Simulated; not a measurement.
```
Fe
1.0
     2.83158    0.00000    0.00000
     0.00000    2.83158    0.00000
     0.00000    0.00000    2.83158
Fe
2
Direct
  0.00000 0.00000 0.00000
  0.50000 0.50000 0.50000
```

Space group Im-3m; computed pressure about −9 GPa in this cell; spin-polarised.

Level of theory: DFT PBEsol, scalar-relativistic, plane waves, PAW.

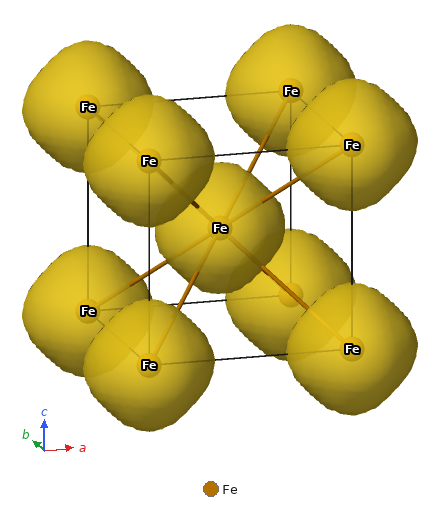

Fe. Isosurfaces of the spin density (up minus down) at +0.15 (yellow) and −0.15 e/Å³ (cyan), seen slightly off an axis. Sticks mark near contacts.

The density is the valence pseudo-density of a PAW calculation; it isn't the true density close to the nuclei.

Q: Where is the spin, and how is it ordered?

A: The largest spin moments sit on Fe: +2.2 μB (×2) in one cell of 2 atoms: parallel main moments, as the calculation's own cell holds one site of this kind. The cell of the calculation (1 atoms) carries 2.2 μB of net spin moment. Only one sign reaches the isovalue.

Cost: the PBEsol single point behind this took 23 s on one thread of Arm Neoverse V2, with a peak memory of 0.35 GiB. The host was shared, so the time is rough. The program was a development build.
